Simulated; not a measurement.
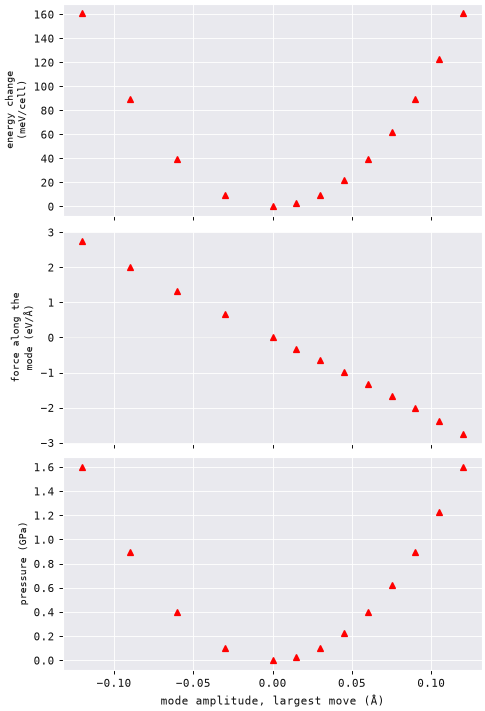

The figure shows the energy change, force along the mode and pressure against mode amplitude for Al₂Ru, space group I4/mmm (No. 139).

Structure:
```yaml
crystal:
  lattice:
    - [-1.56068, 1.56068, 4.21155]
    - [1.56068, -1.56068, 4.21155]
    - [1.56068, 1.56068, -4.21155]
  atoms:
    - { symbol: Al, position: [0.65908, 0.65908, 0.00000] }
    - { symbol: Al, position: [0.34092, 0.34092, 0.00000] }
    - { symbol: Ru, position: [0.00000, 0.00000, 0.00000] }
```

Displacement pattern for amplitude 1 (x, y, z for each atom, in the order of the cell):
| atom | x | y | z |
| --- | --- | --- | --- |
| Al1 | 0.71 | 0.71 | 0.00 |
| Al2 | −0.71 | −0.71 | 0.00 |
| Ru3 | 0.00 | 0.00 | 0.00 |

Calculation: a normal mode of the cell frozen into a crystal at growing amplitude, by plane-wave density functional theory with PAW datasets, free energies less that of the undisturbed cell, pressure positive in compression; scalar-relativistic. Level: PBEsol, no spin polarisation.

- wave cutoff: 420 eV
- k mesh: 22×22×22
- occupations: Gaussian
- smearing width: 0.15 eV
- k shift: (0, 0, 0) (mesh steps)
- start: relaxed

The points at mode amplitude −0.09, −0.03, 0.06 and 0.12 follow from computed ones by symmetry.

Q: Does the undistorted structure sit at the bottom of the curve?

A: Yes: the energy rises on both sides of the starting structure, which is therefore a minimum along this path.

Q: Read off the course of the force along the mode.

A: It falls from 2.75 eV/Å at mode amplitude −0.120 Å to −2.75 eV/Å at 0.120 Å, and changes sign near 0.000 Å.

Q: Read off the course of the pressure.

A: It goes from 1.601 GPa at mode amplitude −0.120 Å to 1.601 GPa at 0.120 Å, not monotonically, with a low of 0.003 GPa at 0.000 Å.

Cost: 9 of the runs behind this (PBEsol single point; inputs of 3 atoms) took 9.6 to 32 s of wall time each (median 29 s), on 2 threads of Intel Xeon Platinum 8488C (Sapphire Rapids). Launch command: `dft run input.yaml --threads 2 --pin off --max-ram 5120MiB --backend cpu --events-out ev --progress --plain --runs-dir out`. The hosts were shared, and the program was a development build.
